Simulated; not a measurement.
Single-point calculation of Al₃N (part 2 of 2)

Continued. System: Al₃N (slab, 4 atoms in the cell). Method: DFT PBE, scalar-relativistic, plane waves, PAW, PAW set soft_1, spin-polarised; cutoff 420 eV, 9×9×1 k-mesh, Gaussian smearing of 0.1 eV, collinear spins. The structure derives from an entry of the Crystallography Open Database.

Geometry of the input (Å; fractional positions):
```
2.8568  0.0000  0.0000
-1.4284  2.4740  0.0000
0.0000  0.0000  21.6014
Al 0.6667  0.3333  0.1852
Al 0.3333  0.6667  0.2917
Al 0.0000  0.0000  0.3982
N  0.1667  0.0000  0.5681
```

## Output, continued
```
Spin contamination: 0.1776 ħ² per cell (⟨S²⟩ above its minimum at these occupations)
Per-site moments (μB) at R_I (Å): [(-0.017733767535360677, 1.167722429122873), (-0.020850536990827218, 1.1677018027981487), (-0.02420863394146004, 1.1677018027981487), (2.6711186068733106, 1.17841279540875)]
Free energy (F): -1990.328078 eV
Harris-Foulkes:  -1990.328078 eV  (|F-HF|=4.08e-9)
Internal energy: -1990.305734 eV  (E = F + TS)
E sigma→0 (E₀):  -1990.316906 eV
Entropy (-TS):   -0.022344 eV (-5.586 meV/atom)
Fermi energy:    -0.151759 eV
Dipole field:    D = -0.096538 V/Å  (p = -0.081451 e·Å, saw-weighted, corrected)
Work function:   Φ+ = 6.0346 eV   Φ− = 3.9492 eV
Levels:          The Fermi level and band energies are counted from a zero that moves with the ramp; work functions are not
--- Per-component energies (eV) ---
  E_band       = -68.649092
  E_kinetic    = 182.360076
  E_local      = -2299.809036  (includes V_loc(G=0)·N_el)
  E_nonlocal   = 69.274859
  E_hartree    = 1082.382750
  E_xc         = -166.950373
  E_vxc        = -155.117932  (∫ρ·V_xc dr)
  E_paw        = -1535.658460  (= ΣΔE_a)
  E_vpaw       = -30.534381  (= ΣTr[D̂ρ^β])
  E_aug_tail   = 0.000725  (compensation charges beyond the density's cutoff)
  E_efield     = 0.003932  (sawtooth field / dipole correction)
  E_vefield    = 0.409802  (∫n·V_field dr)
  E_ewald      = 678.089794
  E_smearing   = -0.022344  (= −TS)
  E_closure    = -0.000000  (closes the sum)
  Σ components = -1990.328078   (vs F -1990.328078, Δ=0.00e0)
--- Forces (eV/Å), atoms counted from 1 ---
  atom   1  Al    -0.00036913    -0.00004764    -0.18896261
  atom   2  Al     0.00035667    -0.00022743    -0.02129506
  atom   3  Al     0.00288674    -0.00011623     0.33276932
  atom   4  N     -0.00287407     0.00039131    -0.12252113
  max |Σ_I F_I| component: 9.48e-6 eV/Å
--- Band table (eV; the first three rows and the last of 82) ---
  k-point 0 ↑: bands = ["-14.7675", "-10.7905", "-9.0282", "-6.2955", "-3.4868", "-2.7840", "-0.6998", "-0.6911", "0.6512", "3.3013", "4.6742", "5.6295", "6.2218"]
  k-point 1 ↑: bands = ["-14.6488", "-10.4935", "-8.7336", "-6.0022", "-3.2991", "-2.5815", "-1.1093", "-0.7739", "0.9223", "3.5829", "4.9506", "5.9024", "6.4865"]
  k-point 2 ↑: bands = ["-14.3281", "-9.6064", "-7.8539", "-5.1297", "-2.8677", "-2.1095", "-1.8620", "-0.9674", "1.6604", "3.2525", "4.4978", "4.8656", "5.8542"]
  k-point 40 ↓: bands = ["-9.2127", "-7.0200", "-5.2967", "-2.7036", "-1.7831", "-0.1562", "0.2432", "0.5029", "1.9172", "2.3816", "2.8536", "3.2110", "4.2971"]
--- Löwdin populations: 4 sites ---
  site symbol       q [e]    m [muB]
     0     Al      2.9552    -0.0259
     1     Al      2.9402    -0.0324
     2     Al      2.9130    -0.0537
     3      N      5.0394     2.9223
  spilling = 0.010878 (of n_electrons = 14.000000)
```

## File populations.tsv
```
# site	symbol	l	j	q_up	q_dn
# orbitals = lowdin
# n_electrons = 14.000000
# spilling = 0.010878
0	Al	0_3S	-	0.505431	0.517933
0	Al	1_3P	-	0.959192	0.972629
1	Al	0_3S	-	0.443402	0.456461
1	Al	1_3P	-	1.010455	1.029840
2	Al	0_3S	-	0.496365	0.515223
2	Al	1_3P	-	0.933280	0.968101
3	N	0_2S	-	0.997333	0.977630
3	N	1_2P	-	2.983494	0.080933
```

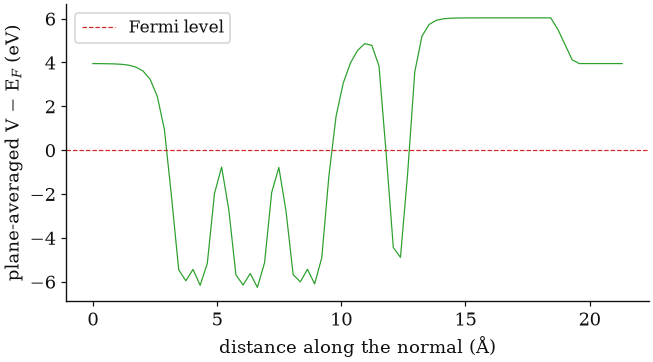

*Plane average of the electrostatic potential energy of an electron across the cell, from the Fermi level.*

The vacuum level lies 6.03 eV above the Fermi level on the upper side and 3.95 eV on the lower.

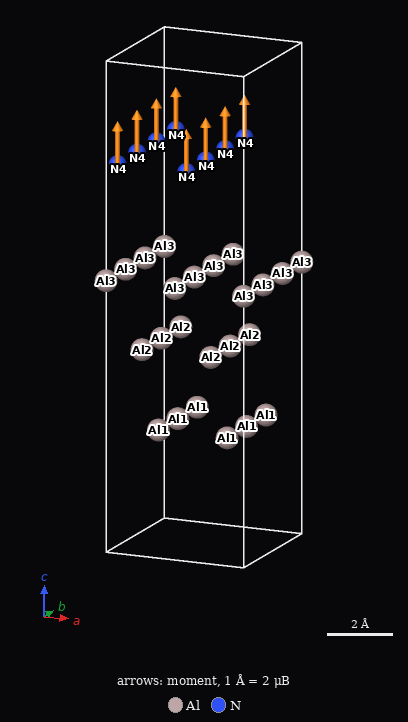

*Magnetic moments of the sites as orange arrows (ball-and-stick view of the 2 × 3 repeat of the cell, with the vacuum cut short, seen slightly off an axis; atoms are numbered from 1 in the order of the input); small moments hardly show. The run is collinear, so the axis drawn is arbitrary.*

Site moments: N4 (2.67 μB). They are counted near the atoms and needn't add up to the moment of the cell.

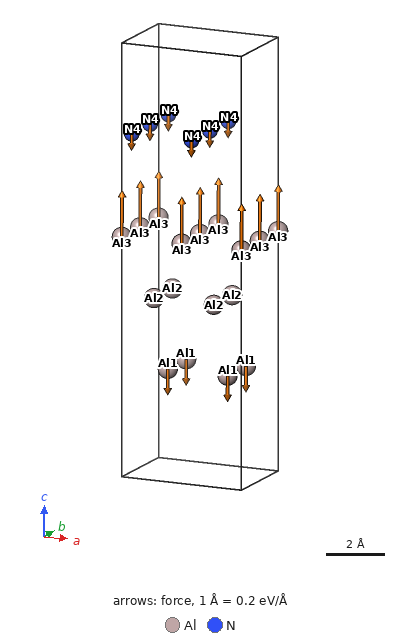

*Forces on the atoms as orange arrows (ball-and-stick view of the 2 × 2 repeat of the cell, with the vacuum cut short, seen slightly off an axis; atoms are numbered from 1 in the order of the input); the smallest are left out.*

The largest act on Al3 (0.33 eV/Å); Al1 (0.19 eV/Å); N4 (0.12 eV/Å). The geometry is not a stationary point of this energy.

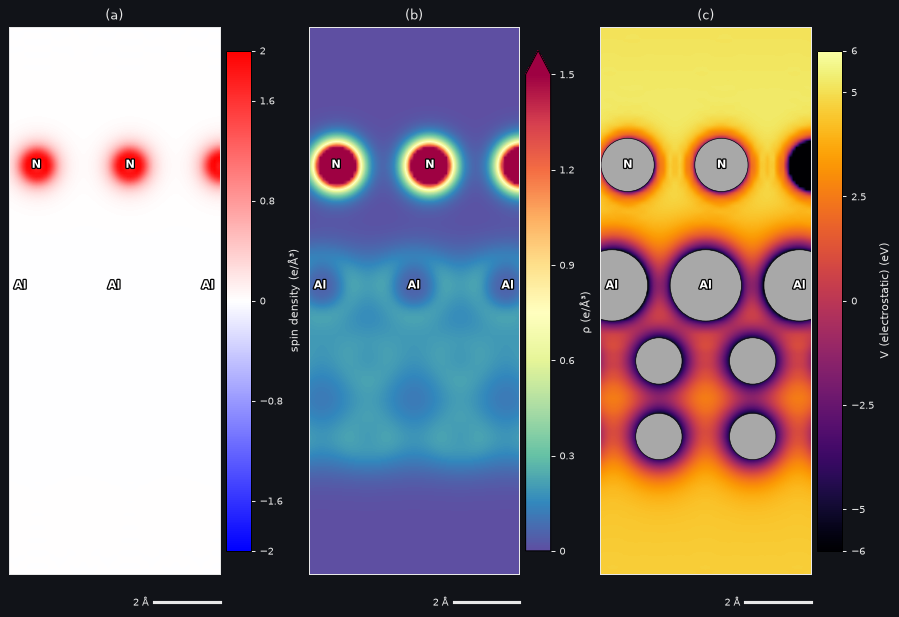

*(a) spin density; (b) valence charge density (pseudo); (c) electrostatic potential (local pseudopotential plus Hartree) felt by an electron on the (010) plane of the calculation cell, a cut from vacuum to vacuum. Grey discs, where drawn, cover atomic cores.*

Atoms in the plane: Al and N. Al–Al (2.86 Å): ρ at the midpoint is about 0.21 e/Å³. N–N (2.86 Å): the density is about 0.06 e/Å³ at the midpoint. The density dies away to nearly zero in the vacuum. The largest spin moments sit on N: +2.7 μB in one cell of 4 atoms: a single local moment. The cell of the calculation (4 atoms) carries 2.8 μB net. The fields are those of the smooth PAW valence density.

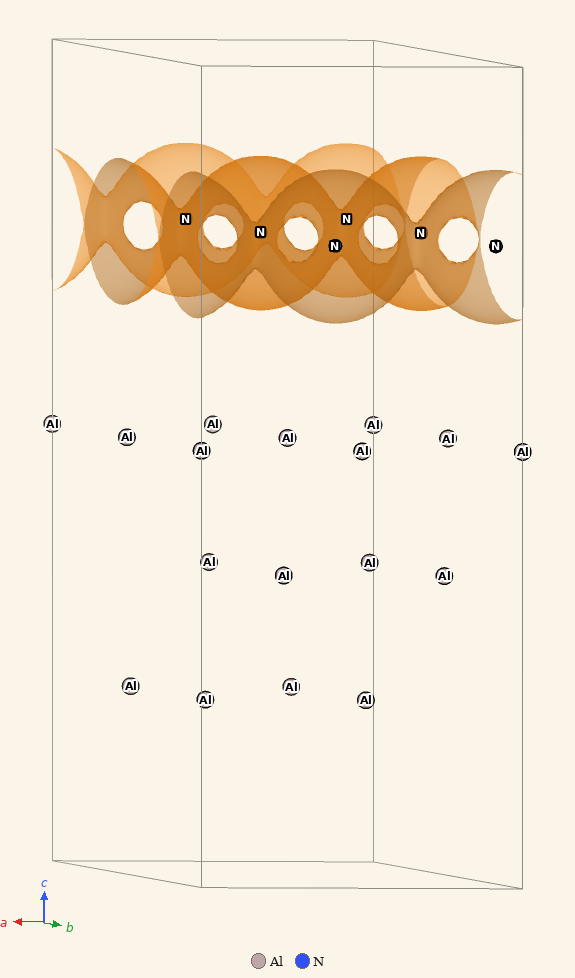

*Isosurface of the magnetisation density (up minus down) at +0.03 e/Å³ (orange), seen at an oblique angle. Sticks mark near contacts.*

The largest spin moments sit on N: +2.7 μB in one cell of 4 atoms: a single local moment. The cell of the calculation (4 atoms) carries 2.8 μB net.

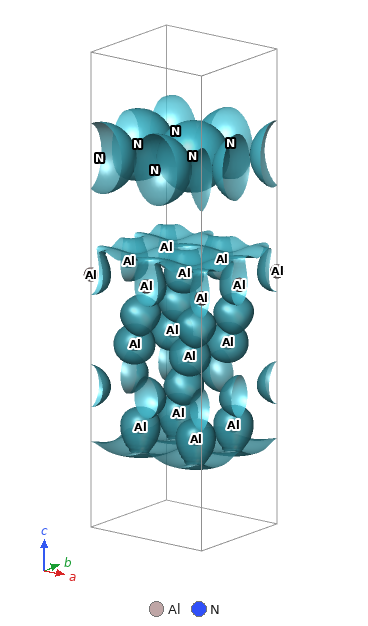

*Isosurface of the valence charge density (pseudo) at 0.15 e/Å³ (cyan), seen slightly off an axis. Sticks mark near contacts.*

At this value the density is joined into sheets; it holds about 80 % of the electrons treated as valence. It is pinched off along the N–N (2.86 Å) contacts. On the grid the lowest density along these lines, outside the cores, is 0.21 e/Å³ (Al–Al, 2.83 Å) and 0.06 e/Å³ (N–N, 2.86 Å).

## Key numbers

| quantity | value |
| --- | --- |
| outcome | converged |
| electrons treated | 14 |
| free energy | −1990.3281 eV |
| work function, top face | 6.03 eV |
| work function, bottom face | 3.95 eV |
| Fermi energy | −0.152 eV |
| gap on the k-point mesh | none (metallic) |
| net moment of the cell | 2.80 μB |
| integrated absolute moment | 3.03 μB |
| work function (upper face) | 6.03 eV |
| largest force (length of the vector) | 0.333 eV/Å |
| hardware | 1 thread of Intel Xeon @ 2.50GHz (Skylake/Cascade Lake), 32 GiB of memory available, shared host |
| wall time | 27 s |
| peak memory | 0.48 GiB |

## Notes

The program warns: the exchange-correlation potential is rough where the density is thin.
